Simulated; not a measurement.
The calculation's input:

```
crystal:
  lattice:
    a: 3.111802
    b: 5.350006
    c: 5.786626
    alpha: 90.0
    beta: 90.0
    gamma: 90.0
  space_group: 71
  setting:
    hermann_mauguin: Immm
  atoms:
    - { symbol: Ga, position: [0.0, 0.0, 0.0] }
    - { symbol: Sb, position: [0.0, 0.0, 0.5] }
  reduce_to_primitive: true
basis:
  ecutwfc: 435.382179935808
kpoints:
  mp_grid:
    grid: [6, 6, 6]
hamiltonian:
  xc: pbesol
scf:
  occupations:
    method: fermi_dirac
    width: 0.02
output:
  write_density: true
  write_potential: true
  volumetric_format: npy
  elf: true
  stress: true
  cutoff_correction: 756.0
```

Below, planes, directions and counts refer to the conventional cell (a = 3.11 Å, b = 5.35 Å, c = 5.79 Å, α = 90.00°, β = 90.00°, γ = 90.00°).

Space group Immm; a cell that goes back to a database of computed crystals (as listed there, or changed since), not necessarily the ambient phase; computed pressure about −3 GPa in this cell.

Theory: DFT PBEsol, plane waves, PAW.

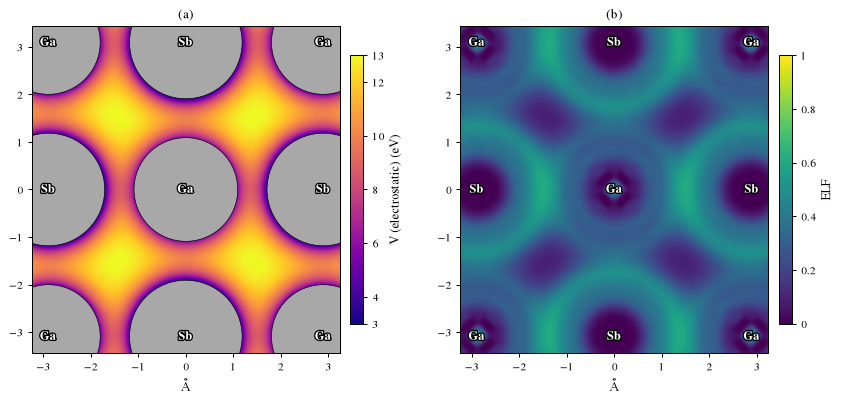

GaSb. (a) electrostatic potential energy of an electron; (b) ELF on the (110) plane of the conventional cell. Grey discs cover the atomic cores in the potential map.

### What do the fields say about this system?

- The plane passes through Ga and Sb nuclei.
- Ga–Sb (2.89 Å): the ELF peaks at about 0.60 between the atoms.
- Ga–Sb (3.09 Å): the ELF is about 0.45 at the midpoint (no shared electron pair shows on this line).
- Outside the cores the potential energy rises away from the atoms and is highest about 2.0 Å from the nearest atoms; its zero is arbitrary.

### Does the calculation make it a metal, or give it a gap?

It is gapless in this calculation (a metal or semimetal).

Run time: the run behind this (2 atoms in its input) took 3 s (wall time) on one thread of Arm Neoverse V2. The host was shared with other jobs. The program was a development build.
